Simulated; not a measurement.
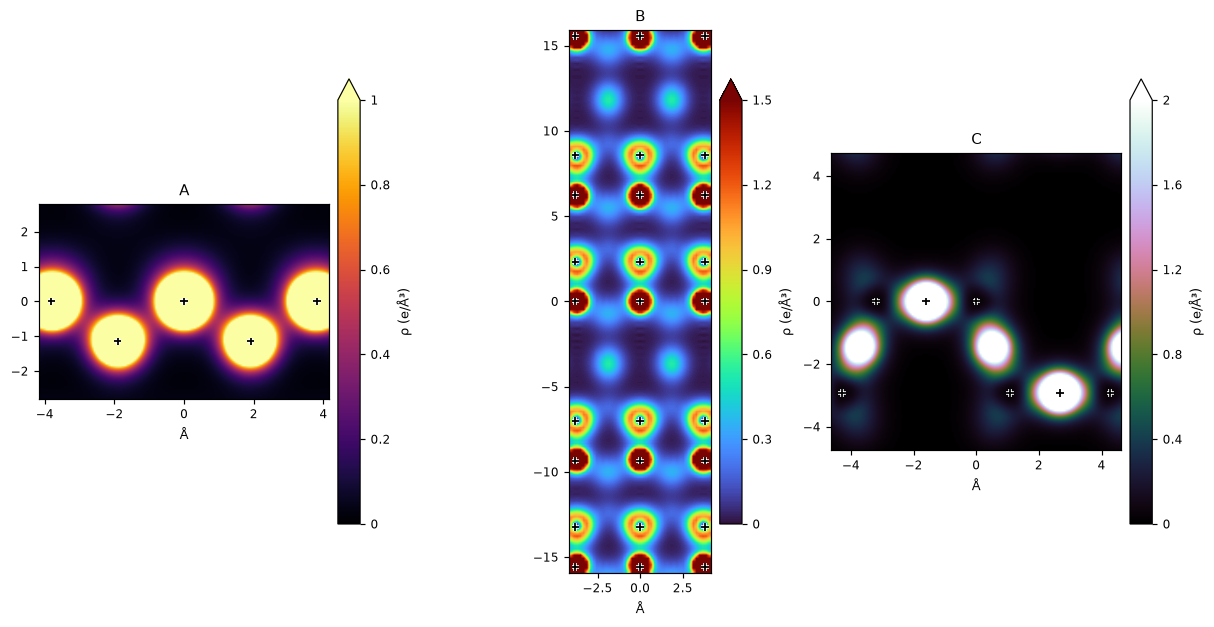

The valence charge density (pseudo) of 3 systems, each on a plane through atoms (crosses mark nuclei in the plane).

These are results of DFT, r2SCAN, plane-wave PAW, default files, scalar-relativistic, not measurements.

System 1: SiO2, the (110) plane of the conventional cell. Space group P6₃22; a cell that goes back to a database of computed crystals (as listed there, or changed since), not necessarily the ambient phase.

System 2: ZnS, the (010) plane of the conventional cell. Space group P6₃mc; a cell that goes back to a database of computed crystals (as listed there, or changed since), not necessarily the ambient phase.

```xyz
20
Lattice="3.8073 0.0000 0.0000 -1.9037 3.2972 0.0000 0.0000 0.0000 31.1424" Properties=species:S:1:pos:R:3 pbc="T T T"
Zn    1.9037    1.0991    6.2294
Zn    0.0000    0.0000   24.9130
Zn    1.9037    1.0991   28.0291
Zn    0.0000    2.1982   21.8006
Zn    0.0000    2.1982    3.1158
Zn    1.9037    1.0991   18.6870
Zn    0.0000    0.0000    0.0031
Zn    0.0000    2.1982   12.4579
Zn    0.0000    0.0000    9.3418
Zn    0.0000    0.0000   15.5743
S     1.9037    1.0991    8.5623
S     0.0000    0.0000    2.3354
S     1.9037    1.0991   21.0202
S     0.0000    0.0000   27.2452
S     0.0000    2.1982   24.1335
S     0.0000    0.0000   17.9066
S     0.0000    2.1982    5.4490
S     0.0000    2.1982   14.7945
S     1.9037    1.0991   30.3657
S     0.0000    0.0000   11.6740
```

System 3: SnO, the (100) plane of the conventional cell. Space group P4/nmm; a cell that goes back to a database of computed crystals (as listed there, or changed since), not necessarily the ambient phase.

### Which map belongs to which system?

Panel A is system 3, SnO: the plane holds Sn and O. Sn–O (2.23 Å): ρ at the midpoint is about 0.46 e/Å³. Panel B is system 2, ZnS: the plane holds Zn and S. Zn–S (2.33 Å): ρ at the midpoint is about 0.53 e/Å³, with its minimum of 0.47 e/Å³ about 1.0 Å from Zn. Panel C is system 1, SiO2: the plane holds Si and O. Si–O (1.60 Å): the density is about 1.3 e/Å³ at the midpoint.

Timing: 3 timed runs behind this (inputs of 4 to 20 atoms) needed 36 s to 2.4 min of wall time each, on 1 to 4 threads of Arm Neoverse N1. Launch command of the longest: `dft run input.yaml --threads 4 --pin off --max-ram 8192MiB --backend cpu --events-out ev --progress --plain --runs-dir out`. The hosts were shared, so the times are rough. The program was a development build.
